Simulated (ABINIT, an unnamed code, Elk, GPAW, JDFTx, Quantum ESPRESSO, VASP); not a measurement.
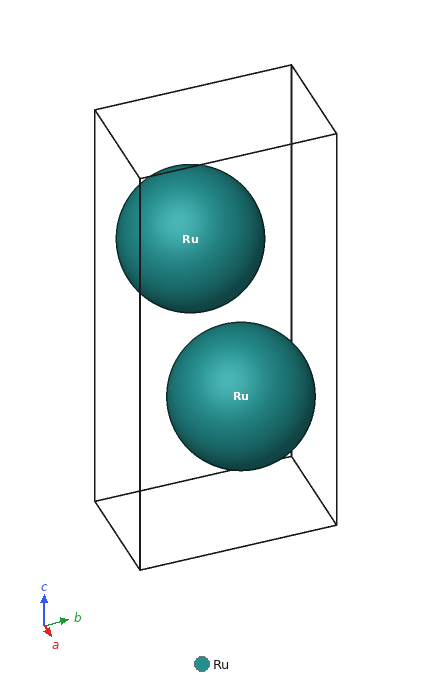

Ru, hexagonal close-packed (Mg type), space group P6₃/mmc (No. 194), a = 2.706 Å, b = 2.706 Å, c = 4.282 Å, α = 90.00°, β = 90.00°, γ = 120.00° (13.57 Å³/atom). We look at a spheres-only model of the crystal slightly off an axis. Lines trace the edges of the conventional unit cell. The cell is a structure as deposited in the Crystallography Open Database.

The cell was scaled uniformly, at fixed shape and fractional positions, in eight programs or potential sets. Alike in all runs: functional PBE; k mesh 11 × 11 × 6 on the run's cell of 2 atoms; occupations fermi-dirac, width 0.05 eV; no spin polarisation; no spin-orbit coupling.

Energies from Elk (all-electron):

| volume (Å³/atom) | E − E(lowest point) (meV/atom) |
| --- | --- |
| 12.760 | 82.59 |
| 13.032 | 42.09 |
| 13.303 | 15.83 |
| 13.575 | 2.25 |
| 13.846 | 0.00 |
| 14.118 | 7.85 |
| 14.389 | 24.67 |

> What equilibrium volume and bulk modulus do these points give?

V0 = 13.77 Å³/atom, B0 = 312 GPa and B0′ = 4.8. V0 lies 1.4 % above the volume of the cell as given.

The same fit in all programs:

| program | V0 (Å³/atom) | B0 (GPa) | B0′ |
| --- | --- | --- | --- |
| Elk (all-electron) | 13.77 | 312 | 4.8 |
| Quantum ESPRESSO (SSSP 1.3 efficiency) | 13.78 | 311 | 4.8 |
| GPAW (PAW data 1.2.1) | 13.74 | 308 | 4.8 |
| VASP (PBE potentials, release 64 Ru_pv) | ? | ? | ? |
| unnamed-code LAPW (all-electron) | 13.77 | 312 | 4.8 |
| JDFTx (PseudoDojo 0.5 standard) | 13.79 | 311 | 4.8 |
| unnamed code (unnamed-code PAW soft_1) | 13.77 | 312 | 4.8 |
| ABINIT (JTH PAW PBE v2.0) | 13.76 | 310 | 4.8 |

> Estimate the row of VASP (PBE potentials, release 64 Ru_pv).

V0 = 13.77 Å³/atom, B0 = 312 GPa and B0′ = 4.9. The other rows span 13.74 to 13.79 Å³/atom and 308 to 312 GPa.

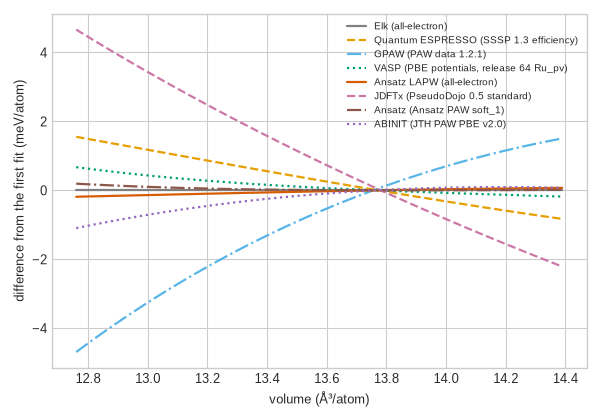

Each fitted curve, counted from its own minimum, less that of Elk (all-electron). With one functional throughout, the spread comes from potentials, basis sets and numerical settings; B0′ is uncertain by a few tenths over so narrow a range.

Caveat: the cell was scaled at fixed shape and fractional positions, which overstates the stiffness of a crystal with free parameters, most of all of layers and chains.

Wall time of the runs with 2 atoms in the input, where recorded: PBE equation of state in the unnamed code (2 runs), 8.4 s to 5.7 min each on one thread. The times give a sense of scale. The hosts were shared, and the unnamed code was a development build. The version of Quantum ESPRESSO was 7.5.
